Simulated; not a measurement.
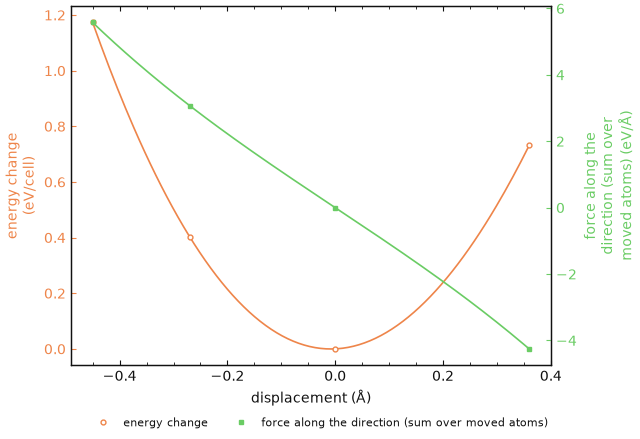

The figure shows the energy change and force along the direction (sum over moved atoms) against displacement for TiSi₂, space group Fddd (No. 70).

The given structure:
```xyz
6
Lattice="0.0000 4.1352 4.2796 2.4039 0.0000 4.2796 2.4039 4.1352 0.0000" Properties=species:S:1:pos:R:3 pbc="T T T"
Ti    3.6058    6.2028    6.4194
Ti    2.4039    4.1352    4.2796
Si    1.2019    0.7181    2.1398
Si    1.2019    3.4171    2.1398
Si    2.4039    1.3495    4.2796
Si    2.4039    6.9208    4.2796
```

How it was computed, with an electronic-structure code: one atom of a crystal moved along a line, all else fixed, by plane-wave density functional theory with PAW datasets, free energies less that of the undisturbed cell; scalar-relativistic. Level: PBE, no spin polarisation.

- wave cutoff: 420 eV
- k mesh: 14×14×14
- occupations: Gaussian
- smearing width: 0.15 eV
- k shift: (0, 0, 0) (mesh steps)
- start: relaxed
- moved atom: 1
- direction: (0.7071, 0.7071, 0) (Cartesian unit vector)

Question: Is the starting structure at a minimum along this coordinate?

Answer: Yes: the energy rises on both sides of the starting structure, which is therefore a minimum along this path.

Question: Read off the course of the force along the direction (sum over moved atoms).

Answer: It falls from 5.58 eV/Å at displacement −0.45 Å to −4.26 eV/Å at 0.36 Å, and changes sign near 0.00 Å.

The computed values:

```csv
displacement (Å),energy change (eV/cell),force along the direction (sum over moved atoms) (eV/Å)
-0.45,1.17,5.58
-0.27,0.40,3.07
0.00,0.00,0.00
0.36,0.73,-4.26
```

Cost: 4 of the runs behind this (PBE single point; inputs of 6 atoms) needed 15 to 84 s of wall time each, on one thread of AMD EPYC 9R45 (Zen 5). Launch command: `dft run input.yaml --threads 1 --pin off --max-ram 2560MiB --backend cpu --events-out ev --progress --plain --runs-dir out`. The hosts were shared with other jobs. The program was a development build.
